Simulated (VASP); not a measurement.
The compound is MnCrAs (space group P4/nmm, No. 129), taken as the geometry relaxed with VASP Kohn-Sham DFT of a periodic cell, PBE, VASP PAW PBE potentials, minimal in VASP 6.6.1.

```yaml
crystal:
  lattice:
    - [3.57221, 0.00000, 0.00000]
    - [0.00000, 3.57221, 0.00000]
    - [0.00000, 0.00000, 6.36876]
  atoms:
    - { symbol: As, position: [0.00000, 0.50000, 0.73526] }
    - { symbol: As, position: [0.50000, 0.00000, 0.26474] }
    - { symbol: Mn, position: [0.00000, 0.00000, 0.00000] }
    - { symbol: Mn, position: [0.50000, 0.50000, 0.00000] }
    - { symbol: Cr, position: [0.00000, 0.50000, 0.35491] }
    - { symbol: Cr, position: [0.50000, 0.00000, 0.64509] }
```

Describe how the polyhedra about Cr are linked (bonds: As–Cr below 2.9 Å).

Cr: CrAs5 square pyramid, sharing edges with eight neighbours and corners with four neighbours.

They form layers of corner- and edge-sharing square pyramids parallel to (001). Their corner atoms also have Mn as close neighbours (those links are not drawn).

Centre to centre across a shared edge: 3.13 to 3.57 Å; across a shared corner: 5.05 Å.

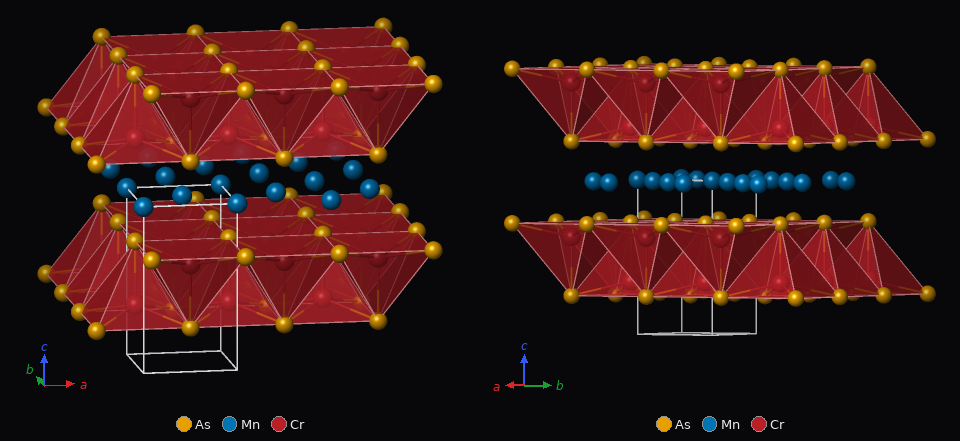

Polyhedra are drawn about Cr (bonds: As–Cr below 2.9 Å); other atoms are plain spheres. Two views of the same piece.

Timing: the PBE cell relaxation behind this (6 atoms in its input) took 25 min (wall time) on one MPI rank of AMD EPYC 9R45 (Zen 5). Launch command: `mpirun -np 1 vasp_std > vasp.out`. The host was shared, so the time is rough.
